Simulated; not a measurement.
Take the following structure.

```cif
data_structure
_symmetry_space_group_name_H-M 'P 1'
_symmetry_Int_Tables_number 1
_cell_length_a 4.0458
_cell_length_b 10.5331
_cell_length_c 3.9398
_cell_angle_alpha 90.000
_cell_angle_beta 90.000
_cell_angle_gamma 90.000
_cell_volume 167.90
loop_
_atom_site_label
_atom_site_type_symbol
_atom_site_fract_x
_atom_site_fract_y
_atom_site_fract_z
_atom_site_occupancy
Gd1 Gd 0.00000 0.35593 0.25000 1
Gd2 Gd 0.50000 0.14407 0.75000 1
Ga1 Ga 0.00000 0.06967 0.25000 1
Ga2 Ga 0.50000 0.43033 0.75000 1
Gd3 Gd 0.50000 0.85593 0.25000 1
Gd4 Gd 0.00000 0.64407 0.75000 1
Ga3 Ga 0.50000 0.56967 0.25000 1
Ga4 Ga 0.00000 0.93033 0.75000 1
```

Before looking at a picture, describe the arrangement of atoms.

The stoichiometry is GdGa. Space group Cmcm (No. 63), lattice base-centred orthorhombic. In the cell are 4 Gd, 4 Ga, which makes 4 formula units. About every Gd there are seven Ga at 2.93 to 3.03 Å. Around each Ga lie seven Gd and two Ga (2.93 to 3.03 Å to Gd, 2.46 Å to Ga). The bonds build a three-dimensional framework.

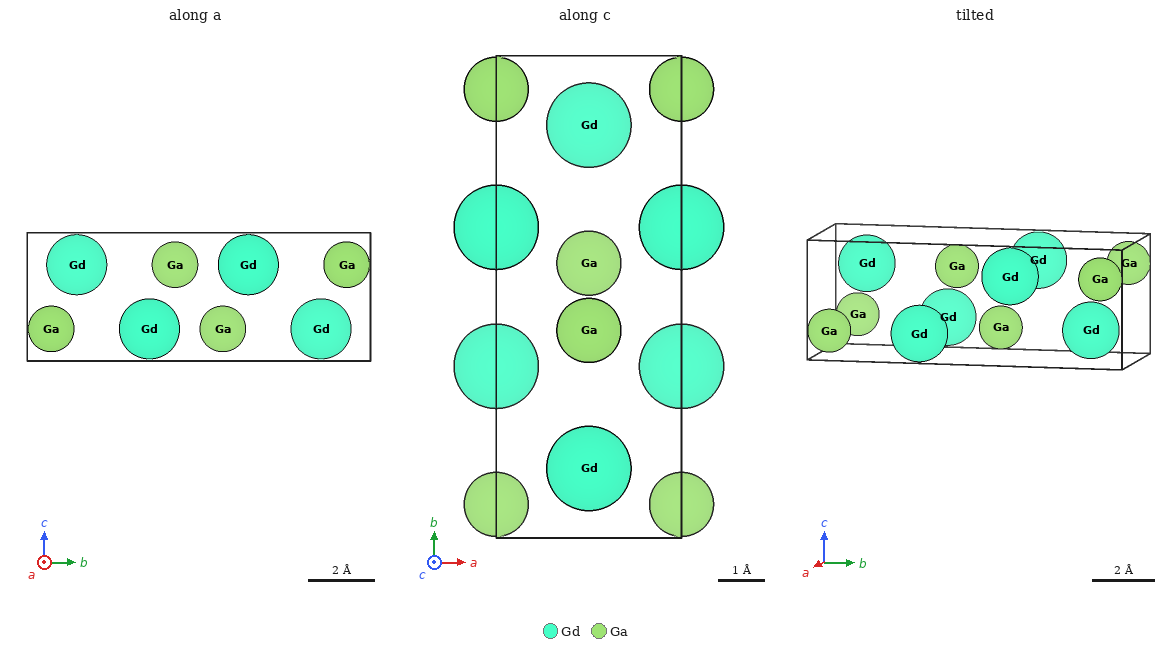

Shown here is a spheres-only view of the crystal, taken along the a axis, along the c axis and slightly off an axis. Lines trace the edges of the conventional unit cell. Colours: gadolinium teal, gallium green.

Origin of the cell: a structure listed in the Materials Project. The cell was then strained or its atoms displaced on purpose. It was the input of a calculation with the program.

At this level of theory the cell isn't at rest (compressed, at 15 GPa), so its distances can differ from those at equilibrium, the more so the softer the solid.

Timing: the run behind this (4 atoms in its input) needed 92 s on 2 threads of AMD EPYC 7B13 (Zen 3), with a peak memory of 1.2 GiB. The command was `dft run input.yaml --threads 2 --pin off --max-ram 6144MiB --backend cpu --events-out ev --progress --plain --runs-dir out`. The host was shared with other jobs. The program was a development build.
